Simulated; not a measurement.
# Calculations on MgO

Part 1: Vibrations

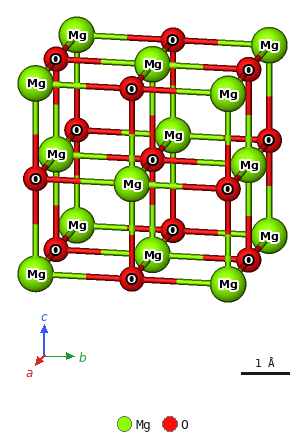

Phonons of crystalline MgO at 0.98 times its rest volume, space group Fm-3m (No. 225), at the zone centre. Style: ball-and-stick. Shown: the conventional cell (4 times the calculation's cell), slightly off an axis. Lengths and directions refer to the drawn axes.

All numbers below come from DFT LDA, scalar-relativistic, plane waves, PAW. Set-up: plane-wave cutoff 420 eV; k-point mesh 10 × 10 × 10; occupations fixed; no spin polarisation.

Frequencies are those without the non-analytic (LO–TO) term.

List the optical modes.

Answer. The calculation's cell holds 2 atoms, so there are 3 optical modes, in 1 level. The optical modes span T₁u. No level is unstable.

```json
{"level": "1", "symmetry": "T₁u", "frequency (cm⁻¹)": "428", "activity": "infrared-active"}
```

The displacement patterns (one member of each degenerate set):

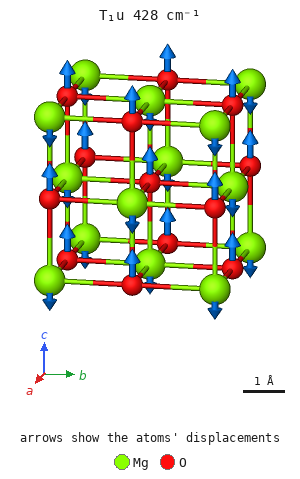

Part 2: Vibrations

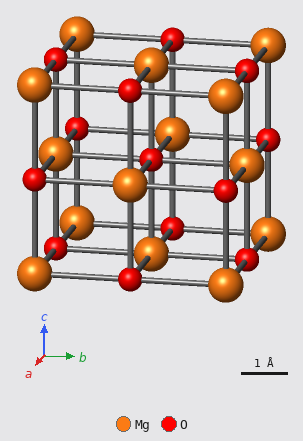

Phonons of solid MgO relaxed at −1 GPa, space group Fm-3m (No. 225), at the zone centre. A ball-and-stick model of the conventional cell (4 times the calculation's cell), seen slightly off an axis. Lengths and directions refer to the drawn axes.

Level of theory: DFT PBE, scalar-relativistic, plane waves, PAW. Set-up: plane-wave cutoff 420 eV; k-point mesh 10 × 10 × 10; occupations fixed; target pressure -1 GPa; no spin polarisation.

Frequencies are those without the non-analytic (LO–TO) term.

**List the optical modes.**

The calculation's cell holds 2 atoms, so there are 3 optical modes, in 1 level. The optical modes span T₁u. No level is unstable.

```tsv
level	symmetry	frequency (cm⁻¹)	activity
1	T₁u	358	infrared-active
```

The modes drawn as arrows (one member of each degenerate set):

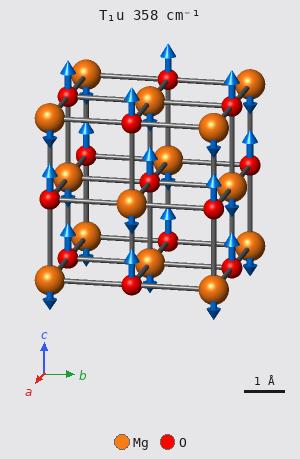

Part 3: One mode

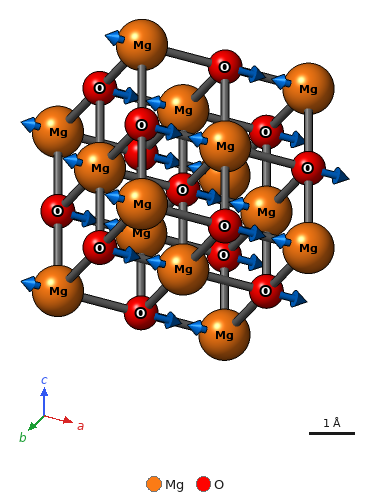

One vibrational mode of crystalline MgO at 1.02 times its rest volume at the zone centre. The blue arrows are the displacements of the atoms (eigenvector over the root of the mass), of arbitrary overall length and sign. Style: ball-and-stick. Shown: the conventional cell (4 times the calculation's cell), from a free direction. Lengths and directions refer to the drawn axes.

Level of theory: DFT LDA, scalar-relativistic, plane waves, PAW.

Input file:
```yaml
crystal:
  lattice:
    - [0.0, 2.0933230742, 2.0933230742]
    - [2.0933230742, 0.0, 2.0933230742]
    - [2.0933230742, 2.0933230742, 0.0]
  atoms:
    - { symbol: Mg, position: [0.0, 0.0, 0.0] }
    - { symbol: O, position: [0.5, 0.5, 0.5] }
basis:
  ecutwfc: 420
kpoints:
  mp_grid: { grid: [10, 10, 10] }
hamiltonian:
  xc: lda
scf:
  occupations: { method: fixed }
output:
  eigenvalues: true
phonons:
  method: dfpt
  dielectric: true
  rigid_motions: translations
  eigenvectors: true
```

Launched with:
```bash
dft run input.yaml --threads 1 --pin off --max-ram 3072MiB --backend cpu --events-out ev --progress --plain --runs-dir out
```

Frequencies are those without the non-analytic (LO–TO) term.

**Describe the mode and give its frequency.**

This is the T₁u mode (triply degenerate; one member of the set is drawn) at 48.3 meV, the only optical level, infrared-active by symmetry. The O sublattice moves against the Mg sublattice, along a; it stretches short Mg–O bonds (2.09 Å); the kinetic energy is shared as O 60 %, Mg 40 %. Its infrared intensity is 28 (D/Å)²/amu for the set. The value is the transverse one; the longitudinal partner lies at 700 cm⁻¹.

Part 4: Softest mode

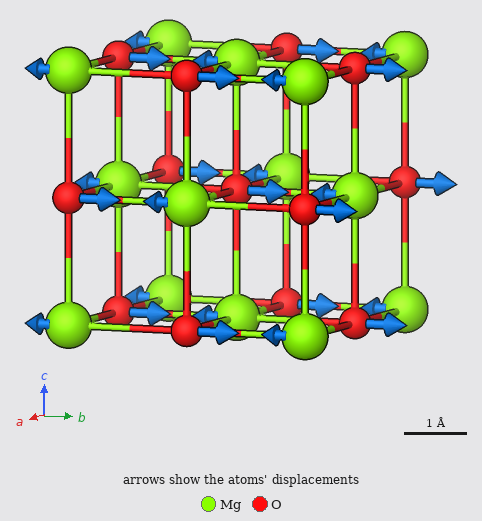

The lowest optical mode of crystalline MgO, space group Fm-3m (No. 225), at the zone centre. The blue arrows are the displacements of the atoms (eigenvector over the root of the mass), of arbitrary overall length and sign. A ball-and-stick model of the conventional cell (4 times the calculation's cell), seen slightly off an axis. Lengths and directions refer to the drawn axes.

Theory: DFT LDA, scalar-relativistic, plane waves, PAW.

The input:
```yaml
crystal:
  lattice:
    - [0.0, 2.0795508132, 2.0795508132]
    - [2.0795508132, 0.0, 2.0795508132]
    - [2.0795508132, 2.0795508132, 0.0]
  atoms:
    - { symbol: Mg, position: [0.0, 0.0, 0.0] }
    - { symbol: O, position: [0.5, 0.5, 0.5] }
basis:
  ecutwfc: 420
kpoints:
  mp_grid: { grid: [10, 10, 10] }
hamiltonian:
  xc: lda
scf:
  occupations: { method: fixed }
output:
  eigenvalues: true
phonons:
  method: dfpt
  dielectric: true
  rigid_motions: translations
  eigenvectors: true
```

Command:
```bash
dft run input.yaml --threads 1 --pin off --max-ram 3072MiB --backend cpu --events-out ev --progress --plain --runs-dir out
```

Frequencies are those without the non-analytic (LO–TO) term.

Question: Is this crystal at a minimum with respect to the drawn distortion?

Answer: Yes: this softest mode has a real frequency, and so have all others here. That speaks for this wave vector alone: the rest of the zone isn't judged here. This is the T₁u mode (triply degenerate; one member of the set is drawn) at 408 cm⁻¹, the only optical level, infrared-active by symmetry. The O sublattice moves against the Mg sublattice, along b; it stretches short Mg–O bonds (2.08 Å); the kinetic energy is shared as O 60 %, Mg 40 %. Its infrared intensity is 28 (D/Å)²/amu for the set. The value is the transverse one; the longitudinal partner lies at 715 cm⁻¹.

Part 5: Softest mode

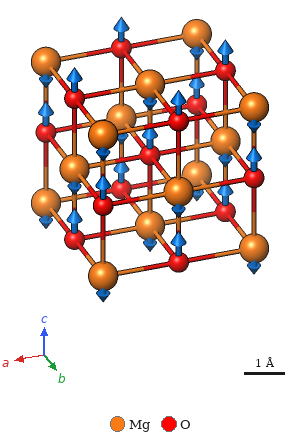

The lowest optical mode of a crystal of MgO relaxed at 7 GPa, space group Fm-3m (No. 225), at the zone centre. Displacements are drawn as blue arrows; their common scale and sign are arbitrary. The picture is a ball-and-stick view of the conventional cell (4 times the calculation's cell), seen from a free direction. Lengths and directions refer to the drawn axes.

All numbers below come from DFT LDA, scalar-relativistic, plane waves, PAW.

Input
```yaml
crystal:
  lattice:
    - [0.0, 2.0537103279, 2.0537103279]
    - [2.0537103279, 0.0, 2.0537103279]
    - [2.0537103279, 2.0537103279, 0.0]
  atoms:
    - { symbol: Mg, position: [0.0, 0.0, 0.0] }
    - { symbol: O, position: [0.5, 0.5, 0.5] }
basis:
  ecutwfc: 420
kpoints:
  mp_grid: { grid: [10, 10, 10] }
hamiltonian:
  xc: lda
scf:
  occupations: { method: fixed }
output:
  eigenvalues: true
phonons:
  method: dfpt
  dielectric: true
  rigid_motions: translations
  eigenvectors: true
```

Command:
```bash
dft run input.yaml --threads 1 --pin off --max-ram 3072MiB --backend cpu --events-out ev --progress --plain --runs-dir out
```

Frequencies are those without the non-analytic (LO–TO) term.

### Is this crystal at a minimum with respect to the drawn distortion?

Yes: this softest mode has a real frequency, and so have all others here. That speaks for this wave vector alone: the rest of the zone isn't judged here. This is the T₁u mode (triply degenerate; one member of the set is drawn) at 445 cm⁻¹, the only optical level, infrared-active by symmetry. The O sublattice moves against the Mg sublattice, along c; it stretches short Mg–O bonds (2.05 Å); the kinetic energy is shared as O 60 %, Mg 40 %. Its infrared intensity is 27 (D/Å)²/amu for the set. The value is the transverse one; the longitudinal partner lies at 744 cm⁻¹.

Wall-clock times: LDA phonon run (4 runs), 3.6 to 4.1 s each on one thread of AMD EPYC 9R45 (Zen 5); PBE phonon run, 12 s on one thread of Intel Xeon Platinum 8259CL (Skylake/Cascade Lake). This isn't a like-for-like benchmark. The hosts were shared, and the program was a development build.
